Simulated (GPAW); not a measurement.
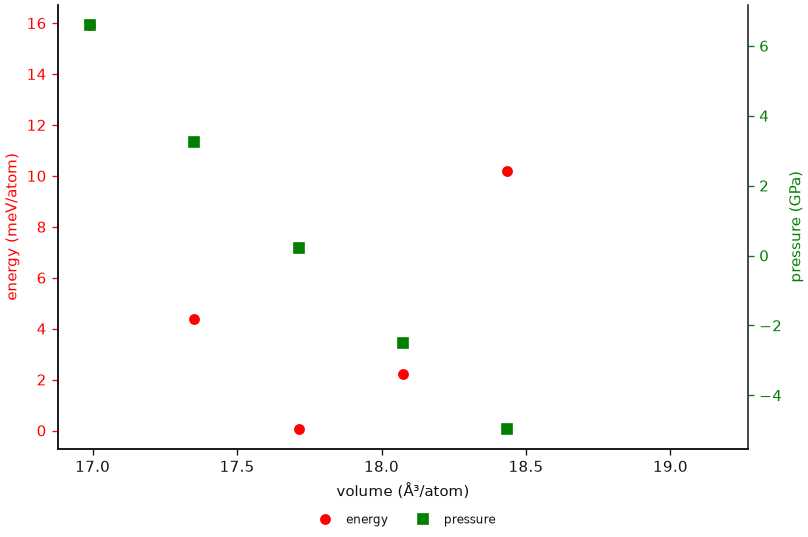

Plotted: energy and pressure against volume for TiO₂, space group R-3m (No. 166).

Starting cell:
```xyz
3
Lattice="1.4973 0.8645 6.9815 -1.4973 0.8645 6.9815 0.0000 -1.7290 6.9815" Properties=species:S:1:pos:R:3 pbc="T T T"
Ti    0.0000    0.0000    0.0000
O     0.0000    0.0000    7.9492
O     0.0000    0.0000   12.9955
```

Method: PAW DFT in plane waves, on a grid or in atomic orbitals, no spin polarisation; energies at scaled volumes of the given cell, shape and fractions fixed, counted from the fit's minimum, third-order Birch-Murnaghan fit (GPAW 26.7.0). Level: r2SCAN.

| setting | value |
| --- | --- |
| k mesh | 7×7×7 |
| occupations | Fermi–Dirac |
| smearing width | 0.05 eV |
| potentials | GPAW PAW data sets (gpaw data 1.2.1) |
| wave cutoff | 800 eV |
| program settings | basis pw |

The points at volume 18.80 Å³/atom and 19.16 Å³/atom are left out of the plot. What values does the calculation give there?

```
volume (Å³/atom)  energy (meV/atom)  pressure (GPa)
           18.80              23.39           -7.15
           19.16              41.29           -9.12
```

Limits of the calculation: the fit and the printed pressures may not fully agree, or the minimum may lie near the end of the range; the atomic fractions, and in a volume scan the shape, are frozen while scaling, which makes layered, chain and framework solids too stiff.

Timing: a run of the r2SCAN equation of state behind this (3 atoms in its input) needed 34 min of wall time on 4 MPI ranks of Arm Neoverse V1. The host was shared with other jobs.
